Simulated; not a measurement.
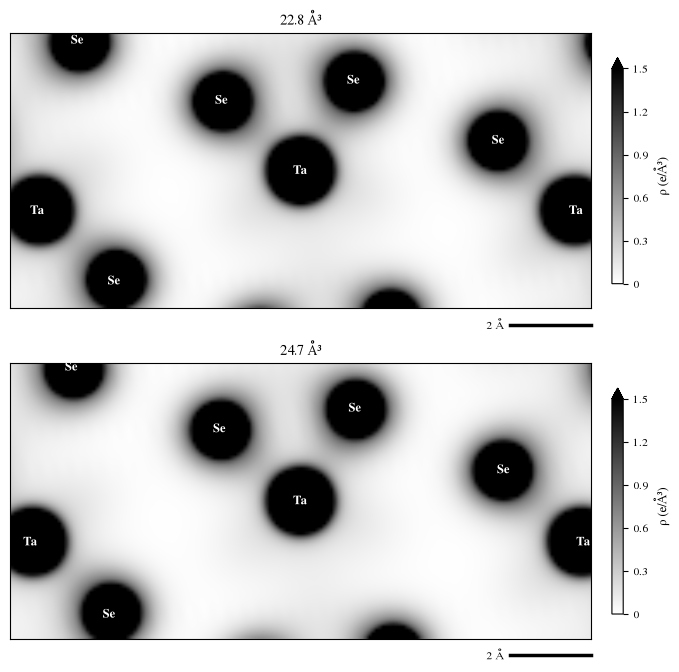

TaSe2. The valence charge density (pseudo) of cells scaled evenly to different volumes (given per atom above each panel), on the (101̄) plane of each (indices in the axes of the cell below), at one length scale and on one colour scale.

A structure from a database of computed crystals, not necessarily the ambient phase.

Level of theory: Kohn-Sham DFT of a periodic cell, PBE, built-in PAW.

Core electrons are frozen (PAW), and the valence fields are smoothed inside the atomic spheres.

The largest cell:

```xyz
6
Lattice="3.5615 0.0000 0.0000 -1.7807 1.0281 13.4877 1.7807 -3.0843 0.0000" Properties=species:S:1:pos:R:3 pbc="T T T"
Ta    0.0000    0.0000    3.3665
Ta    3.5615   -2.0562   10.1184
Se    1.7808   -1.0281    1.6790
Se    0.0000    0.0000    8.4517
Se    1.7807   -1.0281    5.0595
Se    1.7808   -1.0281   11.7855
```

| volume (Å³/atom) | Ta–Se contact in the plane (Å) | ρ at its midpoint (e/Å³) | pressure (GPa) | 
| --- | --- | --- | --- |
| 22.83 | 2.579 | 0.482 | 3.1 | 
| 24.23 | 2.630 | ? | ? | 
| 24.69 | 2.647 | 0.437 | −4.5 | 

Q: What values belong in the row with question marks?

A: Over the known rows ln ρ falls by 1.44 per Å of Ta–Se distance (the line through the two), which gives 0.448 e/Å³ at 2.630 Å; the calculation gives 0.448 e/Å³. For the pressure, a straight line in volume between the neighbouring rows gives −2.6 GPa; the calculation gives −2.9.

Timing: 3 timed runs behind this (PBE single point; inputs of 6 atoms) needed 46 to 48 s of wall time each, on 2 threads of Arm Neoverse V1. Launch command: `dft run input.yaml --threads 2 --pin off --max-ram 5120MiB --backend cpu --events-out ev --progress --plain --runs-dir out`. The hosts were shared, and the program was a development build.
